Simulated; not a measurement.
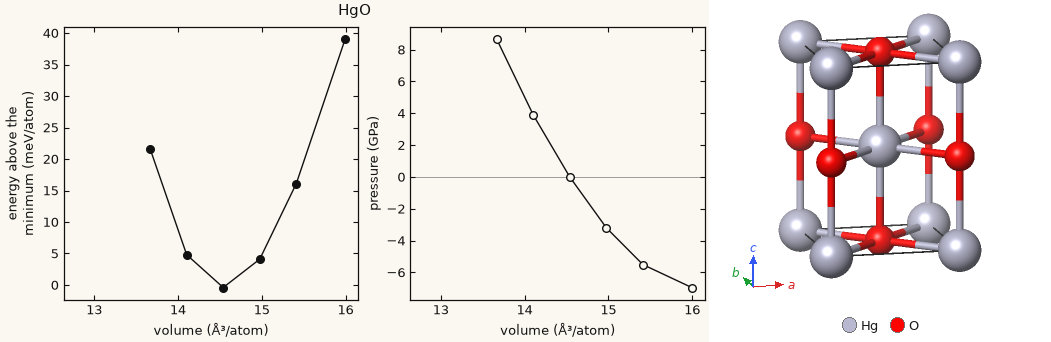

The figure shows the energy above the minimum and pressure against volume for HgO, space group I4/mmm (No. 139). The conventional cell is drawn beside the plot.

The given structure:
```yaml
crystal:
  lattice:
    - [-1.70833, 2.49066, 1.70862]
    - [1.70833, -2.49066, 1.70862]
    - [1.70833, 2.49066, -1.70862]
  atoms:
    - { symbol: Hg, position: [0.08501, 0.08501, 0.00000] }
    - { symbol: O, position: [0.58499, 0.08499, 0.50000] }
```

Calculation: third-order Birch-Murnaghan fit to density functional energies at scaled volumes of the given relaxed cell, shape and atoms relaxed at each volume (as far as symmetry leaves them free); energies count from the fitted minimum; plane waves with PAW datasets, Γ-centred k mesh. Level: PBE with D3(BJ), no spin polarisation.

wave cutoff 420 eV; k mesh 18×18×18; occupations Gaussian; smearing width 0.1 eV.

The points at volume 12.795 Å³/atom and 13.231 Å³/atom are left out of the plot. What values does the calculation give there?

```
volume (Å³/atom)  energy above the minimum (meV/atom)  pressure (GPa)
          12.795                                101.0           21.28
          13.231                                 52.7           14.39
```

Keep in mind: structure snapped to symmetry.

Wall time of the runs with 2 atoms in the input, where recorded: PBE+D3(BJ) fixed-volume relaxation (7 runs), 47 s to 3.1 min each; PBE+D3(BJ) cell relaxation, 3 min. They ran on one thread of Arm Neoverse V2. This isn't a like-for-like benchmark. The hosts were shared, so the times are rough. The program was a development build.
